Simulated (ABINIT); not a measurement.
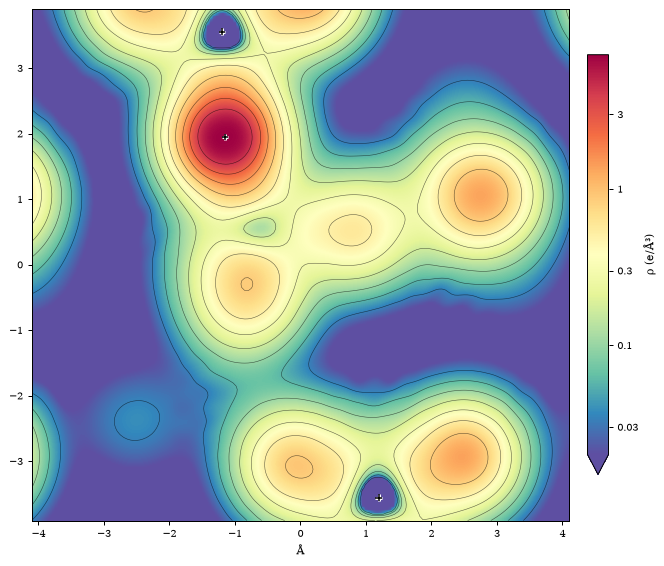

The valence charge density (pseudo) on a plane through atoms (crosses mark nuclei in the plane).

Computed with ABINIT 10.8.3, Kohn-Sham DFT of a periodic cell, PBE, JTH PAW PBE v2.0.

Candidates:
A. SiO2, a = 5.06 Å, b = 5.06 Å, c = 5.54 Å, α = 90.00°, β = 90.00°, γ = 120.00°. Space group P6₄22; a cell that goes back to a database of computed crystals (as listed there, or changed since), not necessarily the ambient phase; computed pressure about 3 GPa in this cell.
B. SiRu, a = 4.71 Å, b = 4.71 Å, c = 4.71 Å, α = 90.00°, β = 90.00°, γ = 90.00°. Space group P2₁3; a cell that goes back to a database of computed crystals (as listed there, or changed since), not necessarily the ambient phase; computed pressure about 4 GPa in this cell.
C. Si, a = 5.44 Å, b = 4.74 Å, c = 2.66 Å, α = 90.00°, β = 119.27°, γ = 90.00°. Space group P-1; a cell that goes back to a database of computed crystals (as listed there, or changed since), not necessarily the ambient phase; computed pressure about 3 GPa in this cell.

### Which candidate gave the map?

Candidate A: SiO2 on the (111) plane of the conventional cell, which holds Si and O. Si–O (1.61 Å): ρ is about 1.3 e/Å³ halfway.

Wall time of the runs: PBE single point (2 runs, 2 to 9 atoms), 52 s each on 1 to 4 threads or MPI ranks; PBE band structure (8 atoms), 9.9 min on one thread. They ran on Arm Neoverse V2. Launch command of the longest: `abinit run.abi > log 2>&1`. This isn't a like-for-like benchmark. The hosts were shared with other jobs.
